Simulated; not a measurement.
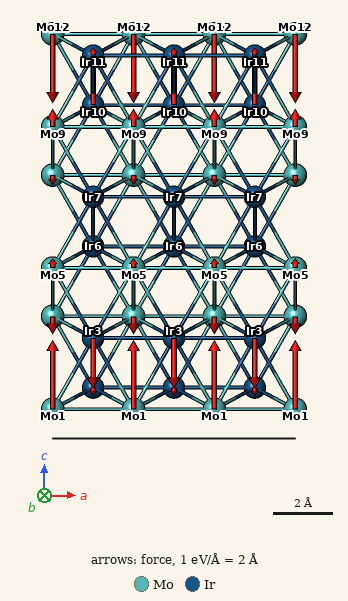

Starting geometry of a slab of composition MoIr (cut from the Pmma phase) with the computed forces as red arrows. Style: ball-and-stick. Shown: the 3 × 1 repeat of the cell, outlined in the plane, without the vacuum, along the b axis.

The slab is the (0 0 1) face of MoIr.

Method: DFT PBE, scalar-relativistic, plane waves, PAW.

The input:
```yaml
crystal:
  lattice:
    - [2.7733909824, 0.0, 0.0]
    - [0.0, 4.455759732, 0.0]
    - [0.0, 0.0, 27.8772122256]
  atoms:
    - { symbol: Mo, position: [0.0, 0.25, 0.2690369446] }
    - { symbol: Ir, position: [0.5, 0.75, 0.2957933669] }
    - { symbol: Ir, position: [0.5, 0.25, 0.3567570516] }
    - { symbol: Mo, position: [0.0, 0.75, 0.383513474] }
    - { symbol: Mo, position: [0.0, 0.25, 0.4427617353] }
    - { symbol: Ir, position: [0.5, 0.75, 0.4695181576] }
    - { symbol: Ir, position: [0.5, 0.25, 0.5304818424] }
    - { symbol: Mo, position: [0.0, 0.75, 0.5572382647] }
    - { symbol: Mo, position: [0.0, 0.25, 0.616486526] }
    - { symbol: Ir, position: [0.5, 0.75, 0.6432429484] }
    - { symbol: Ir, position: [0.5, 0.25, 0.7042066331] }
    - { symbol: Mo, position: [0.0, 0.75, 0.7309630554] }
basis:
  ecutwfc: 420
kpoints:
  mp_grid: { grid: [12, 8, 1] }
hamiltonian:
  xc: pbe
scf:
  occupations: { method: gaussian, width: 0.1 }
output:
  forces: true
  eigenvalues: true
relax:
  adjacent_minimum: "off"
  f_tol: 0.02
  max_steps: 60
efield:
  axis: 3
  dipole_correction: true
  ramp_width: 0.04
```

Command:
```bash
dft run input.yaml --threads 4 --pin off --max-ram 7168MiB --backend cpu --events-out ev --progress --plain --runs-dir out
```

Is this structure relaxed? If not, where do the atoms go?

Answer. It isn't relaxed: the largest force vector, on Mo atoms, is 1.19 eV/Å. The atoms end up moving mostly along the starting forces (cosine between the two patterns 0.91). The energy falls by 0.196 eV per cell of the calculation in 4 geometry steps. Largest force component: 1.2 eV/Å at the start, 0.0024 eV/Å at the end. The largest moves relative to the layer's centre, 0.13 Å, are those of Mo1 and Mo12. Mo1 goes along the normal (+c). Largest moves by element: Mo 0.13 Å, Ir 0.03 Å. The cell stays as it was. Some distances before and after: Ir10–Mo12 2.811 → 2.675 Å, Ir3–Mo5 2.770 → 2.811 Å, Ir11–Mo12 2.728 → 2.698 Å, Ir10–Ir11 2.802 → 2.779 Å.

The PBE relaxation behind this (12 atoms in its input) took 6.3 min of wall time on 4 threads of Arm Neoverse N1, with a peak memory of 1.8 GiB. The host was shared, so the time is rough. The program was a development build.
